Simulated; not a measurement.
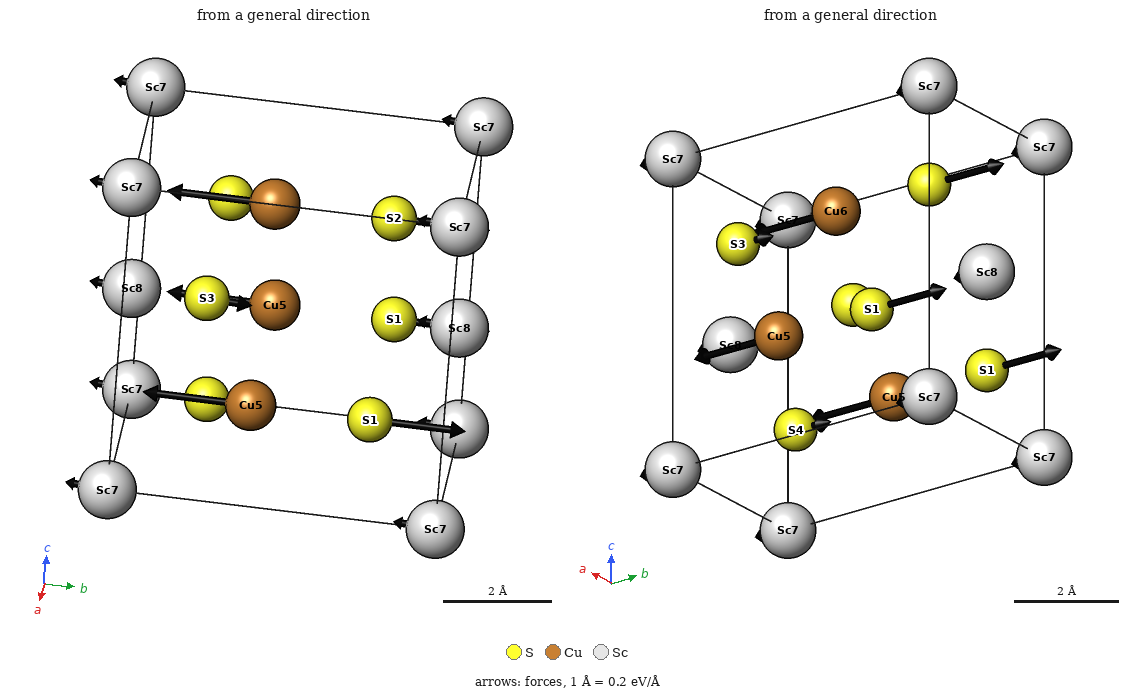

This spheres-only model is shown from two general directions. Thin lines show the cell (the run's own, in a reduced setting), with boundary atoms drawn in all their periodic places. The arrows are the computed forces on the atoms.

System: ScCuS2. Electronic-structure method: DFT, PAW plane waves, r2SCAN. Parameters: a cutoff energy of 500 eV, k-points about 0.34 Å⁻¹ apart, Fermi-Dirac smearing of 0.084 eV, collinear spins.

> Is this an equilibrium geometry?

No. The atoms still feel forces of up to about 0.32 eV/Å, far above a usual threshold of 0.01 to 0.03 eV/Å.

Note that this is a structure as deposited in the Crystallography Open Database, scaled to 101.7 % of the listed volume, and that it hasn't been relaxed. A calculation with the program used it as input.

Timing: the run behind this (8 atoms in its input) took 3.2 min on one thread (processor not recorded). The program was a development build.
